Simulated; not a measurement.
**B6N6Cl: single-point calculation (part 2 of 3)**

Continued. System: B6N6Cl (slab, 13 atoms in the cell). Method: DFT PBEsol, scalar-relativistic, plane waves, PAW, PAW set soft_1, spin-polarised; cutoff 420 eV, 6×7×1 k-mesh, Gaussian smearing of 0.05 eV, collinear spins. The structure derives from a Materials Project entry.

Geometry of the input (Å; fractional positions):
```
5.0086  0.0000  0.0000
0.0000  4.1595  0.0000
0.0000  0.0000  21.1332
B  0.2500  0.7285  0.1893
B  0.7500  0.7285  0.1893
N  0.0000  0.6381  0.2184
N  0.5000  0.6381  0.2184
B  0.0000  0.4570  0.2768
B  0.5000  0.4570  0.2768
N  0.2500  0.3638  0.3028
N  0.7500  0.3638  0.3028
B  0.2500  0.1532  0.3629
B  0.7500  0.1532  0.3629
N  0.0000  0.0646  0.3849
N  0.5000  0.0646  0.3849
Cl 0.0625  0.1896  0.5169
```

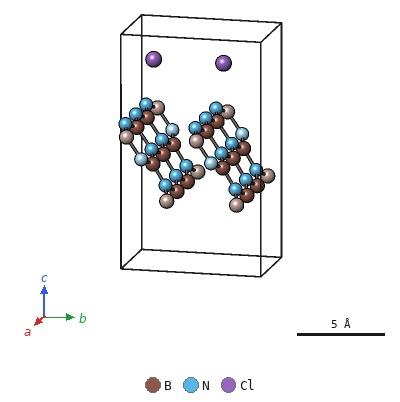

*The input geometry (ball-and-stick view of the 1 × 2 repeat of the cell, with the vacuum cut short, seen slightly off an axis; neighbours outside the cell are drawn fainter). An atom can appear more than once, as a periodic image.*

The program's output, continued:
```
SCF iter   1: F=—  HF=-4265.060549 eV  |F-HF|=—  |Δ(HF+E_count)|=         —  Δρ=4.61e-2 (↑4.59e-2 ↓4.61e-2)  dr2=8.31e1  dr2_m=6.18e-2  M=1.000 μB ∫|m|=1.007 μB  β_m=0.30  ethr=3.10e-3  p=-0.000 e·Å  D=-2.24e-7 V/Å  ΔV_dip=0.00 eV  dr2_dipole=1.45e1  V_vac-E_F(+/−)=8.00/8.00 eV  ⟨swp⟩=6.7  Hψ=8832  notcnv=0  defer=68
efield: sawtooth ramp at fractional position 0.8331 (placed from the atoms, in the widest stretch of the axis that holds none; the zero of the levels goes with the place), width 0.0400; the density the first Hamiltonian is built on has a dipole p = -0.000 e·Å; the dipole correction subtracts the counter field D = -2.24e-7 V/Å, which shifts the + side's vacuum level by +0.00 eV against the − side's; the planar-averaged density in the ramp window peaks in size at 2.3e-6 e/Å³
preconditioner: auto → LDOS  [metal: Δε(μ)=0.046 eV  Ē_g=14.163 eV  σ=0.050 eV  W_gap=0.48  n_scr=48 (ndim 8)  ℏωp=12.8 eV  f_vac=0.569  D(μ)=8.11/eV (n_scr^D=44)]
spin=Collinear: LDOS preconditioning applied to the charge; magnetization (m = ρ↑ − ρ↓) channel mixes plain (no charge-response kernel on spin).
SCF iter   2: F=—  HF=-4331.420916 eV  |F-HF|=—  |Δ(HF+E_count)|=    6.64e1  Δρ=8.13e-2 (↑8.13e-2 ↓7.30e-2)  dr2=1.81e3  dr2_m=2.76e-1  M=0.002 μB ∫|m|=0.021 μB  β_m=0.30  ethr=3.10e-3  p=-1.941 e·Å  D=-7.98e-1 V/Å  ΔV_dip=16.86 eV  dr2_dipole=1.39e3  V_vac-E_F(+/−)=13.36/-3.49 eV  ⟨swp⟩=17.3  Hψ=16153  notcnv=0  defer=353  κ⁻¹=1.0e0(r=1)
preconditioner: auto → Resta (q_TF=auto, 1.929 Å⁻¹)  ε∞=2.2  [insulator: Δε(μ)=0.143 eV  Ē_g=11.512 eV  σ=0.050 eV  W_gap=0.75  n_scr=48 (ndim 8)  ℏωp=12.6 eV  f_vac=0.577  D(μ)=1.92/eV (n_scr^D=4)  ε∞_Penn≈2.2  vacuum switching on, ρ_ref=9.6e-3 e/Å³]
spin=Collinear: Resta preconditioning applied to the charge; magnetization (m = ρ↑ − ρ↓) channel mixes plain (no charge-response kernel on spin).
SCF iter   3: F=—  HF=-4254.188235 eV  |F-HF|=—  |Δ(HF+E_count)|=    7.72e1  Δρ=2.56e-2 (↑2.10e-2 ↓2.56e-2)  dr2=4.10e1  dr2_m=1.21e-1  M=0.013 μB ∫|m|=0.091 μB  β_m=0.30  ethr=3.10e-3  p=0.342 e·Å  D=1.41e-1 V/Å  ΔV_dip=-2.97 eV  dr2_dipole=2.19e1  V_vac-E_F(+/−)=5.98/8.95 eV  ⟨swp⟩=6.5  Hψ=8596  notcnv=0  defer=375  κ⁻¹=2.4e-3(r=2)
SCF iter   4: F=—  HF=-4250.922164 eV  |F-HF|=—  |Δ(HF+E_count)|=    3.27e0  Δρ=1.59e-2 (↑1.41e-2 ↓1.59e-2)  dr2=1.54e1  dr2_m=7.24e-2  M=0.626 μB ∫|m|=0.640 μB  β_m=0.30  ethr=3.10e-3  p=0.347 e·Å  D=1.43e-1 V/Å  ΔV_dip=-3.02 eV  dr2_dipole=9.51e0  V_vac-E_F(+/−)=7.52/10.52 eV  ⟨swp⟩=4.6  Hψ=3919  notcnv=0  defer=384  κ⁻¹=4.1e-4(r=3)
SCF iter   5: F=—  HF=-4251.589143 eV  |F-HF|=—  |Δ(HF+E_count)|=   6.67e-1  Δρ=3.30e-2 (↑2.65e-2 ↓3.30e-2)  dr2=1.23e2  dr2_m=1.98e-1  M=0.873 μB ∫|m|=1.423 μB  β_m=1.00  ethr=3.10e-3  p=0.214 e·Å  D=8.81e-2 V/Å  ΔV_dip=-1.86 eV  dr2_dipole=5.41e1  V_vac-E_F(+/−)=8.40/10.23 eV  ⟨swp⟩=4.1  Hψ=3559  notcnv=0  defer=358  κ⁻¹=2.5e-4(r=4)
SCF iter   6: F=—  HF=-4250.177979 eV  |F-HF|=—  |Δ(HF+E_count)|=    1.41e0  Δρ=1.87e-2 (↑1.87e-2 ↓1.78e-2)  dr2=2.89e1  dr2_m=5.13e-2  M=0.943 μB ∫|m|=1.816 μB  β_m=1.00  ethr=3.10e-3  p=0.201 e·Å  D=8.25e-2 V/Å  ΔV_dip=-1.74 eV  dr2_dipole=9.20e0  V_vac-E_F(+/−)=7.85/9.57 eV  ⟨swp⟩=3.1  Hψ=2452  notcnv=0  defer=338  κ⁻¹=7.8e-5(r=5)
SCF iter   7: F=—  HF=-4250.324350 eV  |F-HF|=—  |Δ(HF+E_count)|=   1.46e-1  Δρ=2.23e-2 (↑1.74e-2 ↓2.23e-2)  dr2=4.25e1  dr2_m=2.26e-1  M=1.395 μB ∫|m|=3.034 μB  β_m=1.00  ethr=3.10e-3  p=0.177 e·Å  D=7.26e-2 V/Å  ΔV_dip=-1.53 eV  dr2_dipole=1.74e1  V_vac-E_F(+/−)=7.97/9.48 eV  ⟨swp⟩=2.5  Hψ=2401  notcnv=0  defer=317  κ⁻¹=9.3e-6(r=6)
SCF iter   8: F=—  HF=-4250.255547 eV  |F-HF|=—  |Δ(HF+E_count)|=   6.88e-2  Δρ=2.38e-2 (↑1.55e-2 ↓2.38e-2)  dr2=5.90e1  dr2_m=1.27e-1  M=1.200 μB ∫|m|=4.043 μB  β_m=1.00  ethr=3.10e-3  p=0.084 e·Å  D=3.46e-2 V/Å  ΔV_dip=-0.73 eV  dr2_dipole=2.68e1  V_vac-E_F(+/−)=7.88/8.59 eV  ⟨swp⟩=2.0  Hψ=1924  notcnv=0  defer=315  κ⁻¹=8.6e-6(r=7)
SCF iter   9: F=—  HF=-4249.032895 eV  |F-HF|=—  |Δ(HF+E_count)|=    1.22e0  Δρ=1.70e-2 (↑1.34e-2 ↓1.70e-2)  dr2=1.65e0  dr2_m=7.52e-1  M=0.015 μB ∫|m|=2.344 μB  β_m=0.30  ethr=3.10e-3  p=-0.054 e·Å  D=-2.21e-2 V/Å  ΔV_dip=0.47 eV  dr2_dipole=7.24e-1  V_vac-E_F(+/−)=7.09/6.62 eV  ⟨swp⟩=3.1  Hψ=2369  notcnv=0  defer=343  κ⁻¹=8.5e-6(r=8)
SCF iter  10: F=—  HF=-4249.778823 eV  |F-HF|=—  |Δ(HF+E_count)|=   7.46e-1  Δρ=2.16e-2 (↑1.04e-2 ↓2.16e-2)  dr2=7.59e0  dr2_m=7.90e-1  M=-0.549 μB ∫|m|=1.837 μB  β_m=0.30  ethr=3.01e-3  p=-0.147 e·Å  D=-6.04e-2 V/Å  ΔV_dip=1.28 eV  dr2_dipole=3.20e0  V_vac-E_F(+/−)=6.82/5.54 eV  ⟨swp⟩=2.0  Hψ=2063  notcnv=0  defer=350  κ⁻¹=1.6e-5(r=8)
SCF iter  11: F=—  HF=-4250.236405 eV  |F-HF|=—  |Δ(HF+E_count)|=   4.58e-1  Δρ=1.83e-2 (↑6.47e-3 ↓1.83e-2)  dr2=1.06e1  dr2_m=4.35e-1  M=-0.500 μB ∫|m|=1.781 μB  β_m=0.30  ethr=3.01e-3  p=-0.197 e·Å  D=-8.09e-2 V/Å  ΔV_dip=1.71 eV  dr2_dipole=5.17e0  V_vac-E_F(+/−)=6.79/5.08 eV  ⟨swp⟩=1.9  Hψ=1806  notcnv=0  defer=325  κ⁻¹=2.1e-5(r=8)
SCF iter  12: F=—  HF=-4250.327657 eV  |F-HF|=—  |Δ(HF+E_count)|=   9.13e-2  Δρ=1.51e-2 (↑5.06e-3 ↓1.51e-2)  dr2=9.76e0  dr2_m=2.28e-1  M=-0.685 μB ∫|m|=1.921 μB  β_m=0.30  ethr=3.01e-3  p=-0.205 e·Å  D=-8.44e-2 V/Å  ΔV_dip=1.78 eV  dr2_dipole=4.63e0  V_vac-E_F(+/−)=6.90/5.12 eV  ⟨swp⟩=1.0  Hψ=1921  notcnv=0  defer=325  κ⁻¹=6.3e-6(r=8)
SCF iter  13: F=—  HF=-4250.075338 eV  |F-HF|=—  |Δ(HF+E_count)|=   2.52e-1  Δρ=1.12e-2 (↑6.28e-3 ↓1.12e-2)  dr2=6.55e0  dr2_m=1.23e-1  M=-1.024 μB ∫|m|=2.261 μB  β_m=0.30  ethr=3.01e-3  p=-0.232 e·Å  D=-9.54e-2 V/Å  ΔV_dip=2.02 eV  dr2_dipole=2.78e0  V_vac-E_F(+/−)=7.29/5.28 eV  ⟨swp⟩=1.5  Hψ=1496  notcnv=0  defer=325  κ⁻¹=1.1e-5(r=8)
SCF iter  14: F=—  HF=-4249.951429 eV  |F-HF|=—  |Δ(HF+E_count)|=   1.24e-1  Δρ=8.95e-3 (↑7.24e-3 ↓8.95e-3)  dr2=4.87e0  dr2_m=8.90e-2  M=-1.301 μB ∫|m|=2.546 μB  β_m=0.30  ethr=3.01e-3  p=-0.254 e·Å  D=-1.05e-1 V/Å  ΔV_dip=2.21 eV  dr2_dipole=1.82e0  V_vac-E_F(+/−)=7.55/5.34 eV  ⟨swp⟩=1.8  Hψ=2271  notcnv=0  defer=319
Mixer restart at iter 14: flushing history
spin-set hold released at iteration 14 (site moments contracting): the magnetisation degrees of freedom join the quasi-Newton model from the next iteration; the mixer history was flushed
SCF iter  15: F=—  HF=-4259.411215 eV  |F-HF|=—  |Δ(HF+E_count)|=    9.46e0  Δρ=5.17e-2 (↑5.17e-2 ↓4.06e-2)  dr2=3.59e2  dr2_m=4.97e-1  M=-0.124 μB ∫|m|=0.462 μB  β_m=0.30  ethr=3.01e-3  p=-0.746 e·Å  D=-3.06e-1 V/Å  ΔV_dip=6.48 eV  dr2_dipole=1.76e2  V_vac-E_F(+/−)=8.81/2.34 eV  ⟨swp⟩=3.8  Hψ=2815  notcnv=0  defer=323  κ⁻¹=1.0e0(r=1)
density mixer auto → broyden: gapped, with many states about μ (density of states about μ 0.82 of a free-electron gas's, 48 screened modes)
SCF iter  16: F=—  HF=-4249.809683 eV  |F-HF|=—  |Δ(HF+E_count)|=    9.60e0  Δρ=8.66e-3 (↑8.66e-3 ↓7.00e-3)  dr2=6.48e0  dr2_m=4.27e-2  M=-0.380 μB ∫|m|=2.017 μB  β_m=0.32  ethr=3.01e-3  p=-0.296 e·Å  D=-1.22e-1 V/Å  ΔV_dip=2.57 eV  dr2_dipole=2.59e0  V_vac-E_F(+/−)=8.02/5.45 eV  ⟨swp⟩=3.6  Hψ=2812  notcnv=0  defer=340  κ⁻¹=2.6e-3(r=2)
SCF iter  17: F=—  HF=-4249.718967 eV  |F-HF|=—  |Δ(HF+E_count)|=   9.07e-2  Δρ=6.08e-3 (↑6.08e-3 ↓5.61e-3)  dr2=1.53e0  dr2_m=6.35e-2  M=-1.445 μB ∫|m|=2.765 μB  β_m=0.36  ethr=3.01e-3  p=-0.319 e·Å  D=-1.31e-1 V/Å  ΔV_dip=2.77 eV  dr2_dipole=4.58e-1  V_vac-E_F(+/−)=7.98/5.20 eV  ⟨swp⟩=1.7  Hψ=2211  notcnv=0  defer=316  κ⁻¹=9.4e-6(r=3)
SCF iter  18: F=—  HF=-4249.706097 eV  |F-HF|=—  |Δ(HF+E_count)|=   1.29e-2  Δρ=5.38e-3 (↑5.38e-3 ↓5.24e-3)  dr2=4.38e-1  dr2_m=7.34e-2  M=-1.498 μB ∫|m|=2.996 μB  β_m=0.37  ethr=2.79e-3  p=-0.333 e·Å  D=-1.37e-1 V/Å  ΔV_dip=2.89 eV  dr2_dipole=3.94e-2  V_vac-E_F(+/−)=8.05/5.16 eV  ⟨swp⟩=1.0  Hψ=1515  notcnv=0  defer=318  κ⁻¹=4.9e-6(r=4)
SCF iter  19: F=—  HF=-4249.726114 eV  |F-HF|=—  |Δ(HF+E_count)|=   2.00e-2  Δρ=5.74e-3 (↑5.74e-3 ↓5.00e-3)  dr2=8.33e-1  dr2_m=6.68e-2  M=-1.535 μB ∫|m|=2.958 μB  β_m=0.50  ethr=7.96e-4  p=-0.325 e·Å  D=-1.34e-1 V/Å  ΔV_dip=2.82 eV  dr2_dipole=1.91e-1  V_vac-E_F(+/−)=8.02/5.19 eV  ⟨swp⟩=1.1  Hψ=1575  notcnv=0  defer=321  κ⁻¹=6.9e-7(r=5)
SCF iter  20: F=—  HF=-4249.839338 eV  |F-HF|=—  |Δ(HF+E_count)|=   1.13e-1  Δρ=6.03e-3 (↑6.03e-3 ↓5.76e-3)  dr2=8.54e-1  dr2_m=8.38e-2  M=-1.961 μB ∫|m|=3.359 μB  β_m=0.67  ethr=7.96e-4  p=-0.322 e·Å  D=-1.32e-1 V/Å  ΔV_dip=2.80 eV  dr2_dipole=6.34e-2  V_vac-E_F(+/−)=8.03/5.23 eV  ⟨swp⟩=1.9  Hψ=1846  notcnv=0  defer=325  κ⁻¹=6.9e-7(r=6)
SCF iter  21: F=—  HF=-4249.933915 eV  |F-HF|=—  |Δ(HF+E_count)|=   9.46e-2  Δρ=5.39e-3 (↑5.39e-3 ↓5.05e-3)  dr2=8.03e-1  dr2_m=5.43e-2  M=-2.095 μB ∫|m|=3.517 μB  β_m=1.20  ethr=7.96e-4  p=-0.318 e·Å  D=-1.31e-1 V/Å  ΔV_dip=2.76 eV  dr2_dipole=7.40e-3  V_vac-E_F(+/−)=8.05/5.29 eV  ⟨swp⟩=2.9  Hψ=2215  notcnv=0  defer=312  κ⁻¹=6.9e-7(r=7)
SCF iter  22: F=—  HF=-4249.965262 eV  |F-HF|=—  |Δ(HF+E_count)|=   3.13e-2  Δρ=3.91e-3 (↑3.51e-3 ↓3.91e-3)  dr2=8.55e-1  dr2_m=1.81e-2  M=-2.002 μB ∫|m|=3.409 μB  β_m=1.20  ethr=7.96e-4  p=-0.300 e·Å  D=-1.23e-1 V/Å  ΔV_dip=2.60 eV  dr2_dipole=2.86e-1  V_vac-E_F(+/−)=8.00/5.40 eV  ⟨swp⟩=3.5  Hψ=2113  notcnv=0  defer=310  κ⁻¹=2.8e-7(r=8)
SCF iter  23: F=—  HF=-4249.945942 eV  |F-HF|=—  |Δ(HF+E_count)|=   1.93e-2  Δρ=2.82e-3 (↑1.85e-3 ↓2.82e-3)  dr2=3.51e-1  dr2_m=6.73e-3  M=-1.987 μB ∫|m|=3.506 μB  β_m=1.20  ethr=7.96e-4  p=-0.308 e·Å  D=-1.26e-1 V/Å  ΔV_dip=2.67 eV  dr2_dipole=1.17e-1  V_vac-E_F(+/−)=8.01/5.33 eV  ⟨swp⟩=1.8  Hψ=2127  notcnv=0  defer=302  κ⁻¹=6.1e-7(r=8)
SCF iter  24: F=—  HF=-4249.942012 eV  |F-HF|=—  |Δ(HF+E_count)|=   3.93e-3  Δρ=2.25e-3 (↑1.08e-3 ↓2.25e-3)  dr2=1.53e-1  dr2_m=6.78e-3  M=-1.832 μB ∫|m|=3.746 μB  β_m=1.20  ethr=6.38e-4  p=-0.323 e·Å  D=-1.33e-1 V/Å  ΔV_dip=2.80 eV  dr2_dipole=7.00e-2  V_vac-E_F(+/−)=8.04/5.24 eV  ⟨swp⟩=1.5  Hψ=1601  notcnv=0  defer=302  κ⁻¹=3.9e-5(r=8)
SCF iter  25: F=—  HF=-4249.942564 eV  |F-HF|=—  |Δ(HF+E_count)|=   5.52e-4  Δρ=1.72e-3 (↑1.21e-3 ↓1.72e-3)  dr2=7.06e-2  dr2_m=4.91e-3  M=-1.765 μB ∫|m|=3.699 μB  β_m=1.20  ethr=2.78e-4  p=-0.320 e·Å  D=-1.32e-1 V/Å  ΔV_dip=2.78 eV  dr2_dipole=2.33e-2  V_vac-E_F(+/−)=8.02/5.24 eV  ⟨swp⟩=1.5  Hψ=1742  notcnv=0  defer=302  κ⁻¹=7.1e-5(r=8)
SCF iter  26: F=—  HF=-4249.943279 eV  |F-HF|=—  |Δ(HF+E_count)|=   7.15e-4  Δρ=1.79e-3 (↑9.48e-4 ↓1.79e-3)  dr2=8.73e-2  dr2_m=4.16e-3  M=-1.752 μB ∫|m|=3.737 μB  β_m=1.20  ethr=1.28e-4  p=-0.321 e·Å  D=-1.32e-1 V/Å  ΔV_dip=2.79 eV  dr2_dipole=3.49e-2  V_vac-E_F(+/−)=8.02/5.23 eV  ⟨swp⟩=1.0  Hψ=1512  notcnv=0  defer=302  κ⁻¹=1.2e-4(r=8)
SCF iter  27: F=—  HF=-4249.943184 eV  |F-HF|=—  |Δ(HF+E_count)|=   9.45e-5  Δρ=1.07e-3 (↑8.38e-4 ↓1.07e-3)  dr2=2.82e-2  dr2_m=1.90e-3  M=-1.693 μB ∫|m|=3.714 μB  β_m=1.20  ethr=1.28e-4  p=-0.320 e·Å  D=-1.31e-1 V/Å  ΔV_dip=2.78 eV  dr2_dipole=7.71e-3  V_vac-E_F(+/−)=8.00/5.22 eV  ⟨swp⟩=1.5  Hψ=1671  notcnv=0  defer=302  κ⁻¹=7.5e-5(r=8)
SCF iter  28: F=—  HF=-4249.943126 eV  |F-HF|=—  |Δ(HF+E_count)|=   5.81e-5  Δρ=3.94e-4 (↑3.94e-4 ↓3.18e-4)  dr2=2.57e-3  dr2_m=2.70e-4  M=-1.686 μB ∫|m|=3.681 μB  β_m=1.20  ethr=5.13e-5  p=-0.319 e·Å  D=-1.31e-1 V/Å  ΔV_dip=2.77 eV  dr2_dipole=5.80e-5  V_vac-E_F(+/−)=7.98/5.22 eV  ⟨swp⟩=1.0  Hψ=1687  notcnv=0  defer=306  κ⁻¹=2.8e-5(r=8)
SCF iter  29: F=—  HF=-4249.943239 eV  |F-HF|=—  |Δ(HF+E_count)|=   1.13e-4  Δρ=1.58e-4 (↑1.32e-4 ↓1.58e-4)  dr2=2.37e-4  dr2_m=2.25e-5  M=-1.713 μB ∫|m|=3.678 μB  β_m=1.20  ethr=4.68e-6  p=-0.319 e·Å  D=-1.31e-1 V/Å  ΔV_dip=2.77 eV  dr2_dipole=1.40e-6  V_vac-E_F(+/−)=7.98/5.21 eV  ⟨swp⟩=1.4  Hψ=1623  notcnv=0  defer=306  κ⁻¹=1.2e-5(r=8)
SCF iter  30: F=—  HF=-4249.943275 eV  |F-HF|=—  |Δ(HF+E_count)|=   3.59e-5  Δρ=1.76e-4 (↑1.76e-4 ↓1.48e-4)  dr2=4.34e-4  dr2_m=4.15e-5  M=-1.715 μB ∫|m|=3.679 μB  β_m=1.20  ethr=4.32e-7  p=-0.319 e·Å  D=-1.31e-1 V/Å  ΔV_dip=2.77 eV  dr2_dipole=7.31e-11  V_vac-E_F(+/−)=7.98/5.21 eV  ⟨swp⟩=2.0  Hψ=2445  notcnv=0  defer=306  κ⁻¹=1.9e-5(r=8)
SCF iter  31: F=—  HF=-4249.943271 eV  |F-HF|=—  |Δ(HF+E_count)|=   3.16e-6  Δρ=5.76e-5 (↑5.76e-5 ↓5.37e-5)  dr2=5.30e-5  dr2_m=3.57e-6  M=-1.712 μB ∫|m|=3.678 μB  β_m=1.20  ethr=4.32e-7  p=-0.319 e·Å  D=-1.31e-1 V/Å  ΔV_dip=2.77 eV  dr2_dipole=5.53e-6  V_vac-E_F(+/−)=7.98/5.21 eV  ⟨swp⟩=2.0  Hψ=2373  notcnv=0  defer=306  κ⁻¹=1.6e-5(r=8)
SCF iter  32: F=—  HF=-4249.943466 eV  |F-HF|=—  |Δ(HF+E_count)|=   1.95e-4  Δρ=4.92e-5 (↑4.92e-5 ↓4.46e-5)  dr2=5.85e-5  dr2_m=3.18e-6  M=-1.713 μB ∫|m|=3.678 μB  β_m=1.20  ethr=9.65e-8  p=-0.320 e·Å  D=-1.31e-1 V/Å  ΔV_dip=2.78 eV  dr2_dipole=4.29e-6  V_vac-E_F(+/−)=7.98/5.20 eV  ⟨swp⟩=1.1  Hψ=1544  notcnv=0  defer=306  κ⁻¹=4.9e-5(r=8)
SCF iter  33: F=—  HF=-4249.943468 eV  |F-HF|=—  |Δ(HF+E_count)|=   2.09e-6  Δρ=5.01e-5 (↑2.93e-5 ↓5.01e-5)  dr2=4.19e-5  dr2_m=3.73e-6  M=-1.710 μB ∫|m|=3.677 μB  β_m=1.20  ethr=9.65e-8  p=-0.320 e·Å  D=-1.31e-1 V/Å  ΔV_dip=2.78 eV  dr2_dipole=7.32e-6  V_vac-E_F(+/−)=7.98/5.20 eV  ⟨swp⟩=2.1  Hψ=2360  notcnv=0  defer=306  κ⁻¹=3.8e-5(r=8)
SCF iter  34: F=—  HF=-4249.943470 eV  |F-HF|=—  |Δ(HF+E_count)|=   1.66e-6  Δρ=2.37e-5 (↑1.11e-5 ↓2.37e-5)  dr2=1.03e-5  dr2_m=6.50e-7  M=-1.711 μB ∫|m|=3.677 μB  β_m=1.20  ethr=7.61e-8  p=-0.320 e·Å  D=-1.31e-1 V/Å  ΔV_dip=2.78 eV  dr2_dipole=2.42e-6  V_vac-E_F(+/−)=7.98/5.20 eV  ⟨swp⟩=1.0  Hψ=1511  notcnv=0  defer=306  κ⁻¹=1.2e-5(r=8)
SCF iter  35: F=—  HF=-4249.943471 eV  |F-HF|=—  |Δ(HF+E_count)|=   4.75e-7  Δρ=1.36e-5 (↑1.13e-5 ↓1.36e-5)  dr2=3.63e-6  dr2_m=2.17e-7  M=-1.709 μB ∫|m|=3.676 μB  β_m=1.20  ethr=1.88e-8  p=-0.320 e·Å  D=-1.31e-1 V/Å  ΔV_dip=2.78 eV  dr2_dipole=1.51e-6  V_vac-E_F(+/−)=7.98/5.20 eV  ⟨swp⟩=1.4  Hψ=1522  notcnv=0  defer=306  κ⁻¹=1.1e-5(r=8)
SCF iter  36: F=—  HF=-4249.943471 eV  |F-HF|=—  |Δ(HF+E_count)|=   6.18e-7  Δρ=2.36e-5 (↑1.84e-5 ↓2.36e-5)  dr2=1.24e-5  dr2_m=8.07e-7  M=-1.708 μB ∫|m|=3.677 μB  β_m=1.20  ethr=6.60e-9  p=-0.320 e·Å  D=-1.31e-1 V/Å  ΔV_dip=2.78 eV  dr2_dipole=2.17e-6  V_vac-E_F(+/−)=7.98/5.20 eV  ⟨swp⟩=1.2  Hψ=1527  notcnv=0  defer=306  κ⁻¹=1.1e-4(r=8)
SCF iter  37: F=—  HF=-4249.943471 eV  |F-HF|=—  |Δ(HF+E_count)|=   2.72e-7  Δρ=1.66e-5 (↑6.68e-6 ↓1.66e-5)  dr2=1.10e-5  dr2_m=3.03e-7  M=-1.709 μB ∫|m|=3.678 μB  β_m=1.20  ethr=6.60e-9  p=-0.320 e·Å  D=-1.32e-1 V/Å  ΔV_dip=2.78 eV  dr2_dipole=4.91e-6  V_vac-E_F(+/−)=7.98/5.20 eV  ⟨swp⟩=2.0  Hψ=2152  notcnv=0  defer=306  κ⁻¹=3.0e-4(r=8)
SCF iter  38: F=—  HF=-4249.943471 eV  |F-HF|=—  |Δ(HF+E_count)|=  6.08e-10  Δρ=6.05e-6 (↑4.74e-6 ↓6.05e-6)  dr2=5.95e-7  dr2_m=5.62e-8  M=-1.708 μB ∫|m|=3.676 μB  β_m=1.20  ethr=6.60e-9  p=-0.320 e·Å  D=-1.32e-1 V/Å  ΔV_dip=2.78 eV  dr2_dipole=7.45e-8  V_vac-E_F(+/−)=7.98/5.20 eV  ⟨swp⟩=1.0  Hψ=1517  notcnv=0  defer=306  κ⁻¹=1.2e-4(r=8)
```

Time and hardware: a run of the PBEsol single point behind this (13 atoms in its input) took 7.8 min on one thread of Arm Neoverse N1, with a peak memory of 0.95 GiB. The command was `dft run input.yaml --threads 1 --pin off --max-ram 3072MiB --backend cpu --events-out ev --progress --plain --runs-dir out`. The host was shared with other jobs. The program was a development build.
